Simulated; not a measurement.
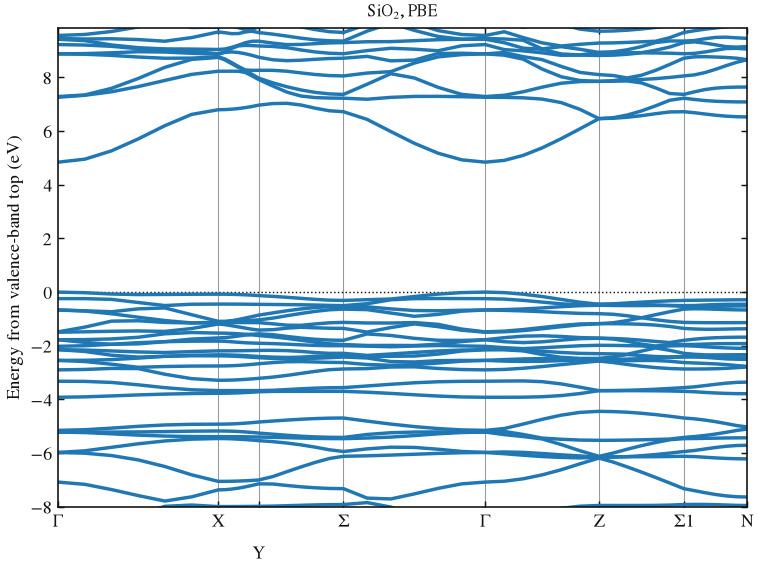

Band structure. Energies are counted from the top of the valence band. The path runs straight from each named point to the next. The path has few k points, so lines between them are rough.

### What lattice type does the k path imply?

A body-centred tetragonal lattice: the path Γ–X–Y–Σ–Γ–Z–Σ1–N runs through the special points of its Brillouin zone.

The material is SiO2, space group I4_122, 12 atoms in the primitive cell; a = 5.676 Å, c = 11.320 Å (tetragonal axes).

Level of theory: PBE, all-electron LAPW, no spin polarisation, no spin-orbit coupling, 7×7×7 k mesh in the self-consistent step, Fermi-Dirac smearing of 0.05 eV.

### What does the band structure say about the gap?

The bands leave a gap. The gap along this path is 4.84 eV and direct: both edges lie at Γ. At X the top valence band lies only 0.08 eV lower.

### How much do the top valence band and the lowest conduction band disperse along the path?

The top valence band spans 0.5 eV and the lowest conduction band 2.2 eV.

LDA, GGA and most meta-GGA functionals understate gaps. The usual form of SiO2 is α-quartz. In reduced coordinates of the cell that was run, X is (0, 0, 0.5), Y is (−0.126, 0.126, 0.5), Σ is (−0.313, 0.313, 0.313), Z is (0.5, 0.5, −0.5), Σ1 is (0.313, 0.687, −0.313) and N is (0, 0.5, 0).

Cost: the run behind this (12 atoms in its input) took 4.1 min on 8 threads of AMD EPYC (Zen 3), with a peak memory of 2.5 GiB. Command: `dft run input.yaml --threads 8 --pin off --max-ram 24576MiB --backend cpu --events-out ev --progress --plain --runs-dir out`. The host was shared, and the program was a development build.
